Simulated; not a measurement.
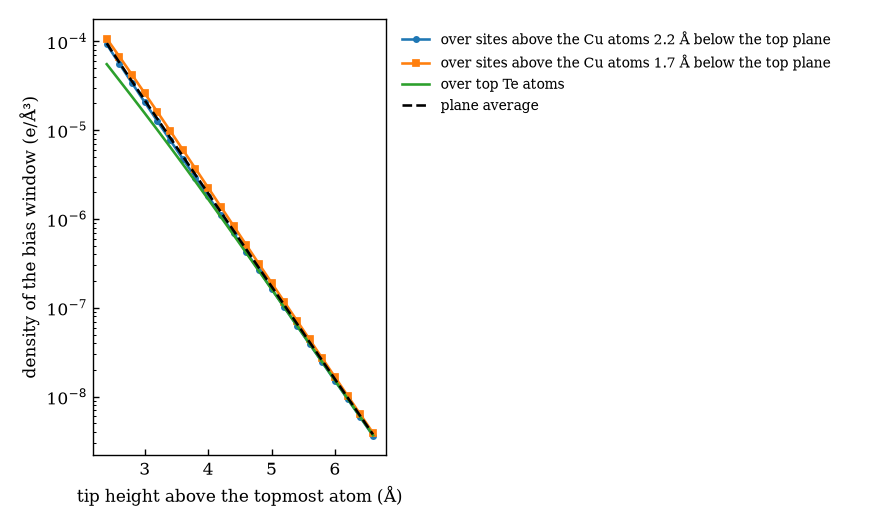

Approach curves over monolayer CuTe at a sample bias of −0.50 V.

The STM signal is simulated in the Tersoff–Hamann approximation. Bias windows are sharp sums over the levels of the k mesh.

Theory: DFT PBE+D3(BJ), scalar-relativistic, plane waves, PAW. Cutoff 420 eV, 22 × 18 k-points, Gaussian smearing 0.05 eV, dipole correction. No spin polarisation. Spin–orbit coupling is left out; with Te it can shift levels and gaps. The run couldn't confirm all of its levels under its output density. The run warns that the functional's potential is rough in the thin density of the vacuum, where the tip is; weak contrasts and barriers may feel it. On this mesh the free atoms still feel up to 0.08 eV/Å.

**How fast does the current decay, and what apparent barrier height does that imply?**

Near 4 Å the plane average falls as exp(−2.41 z/Å), a factor of 11 per ångström, which gives an apparent barrier of 5.5 eV (0.952 eV Å² times the slope squared). The vacuum level lies 4.37 eV above zero bias. The apparent barrier is above 4.37 eV. At 4 Å the 0.25 eV of states nearest the highest filled state carry 28 % of the density. The value exceeds even the 4.87 eV between the vacuum level and the deepest states of the window, so their depth alone doesn't explain it. States away from the zone centre decay faster, since their momentum along the surface adds to the barrier, and that may account for the rest.

Cost: 3 timed runs behind this (inputs of 4 atoms) needed 68 s to 5 min of wall time each, on one thread of Arm Neoverse V2. For example: PBE+D3(BJ) relaxation, 68 s. Launch command: `dft run input.yaml --threads 1 --pin off --max-ram 2211MiB --backend cpu --events-out ev --progress --plain --runs-dir out`. The hosts were shared with other jobs. The program was a development build.
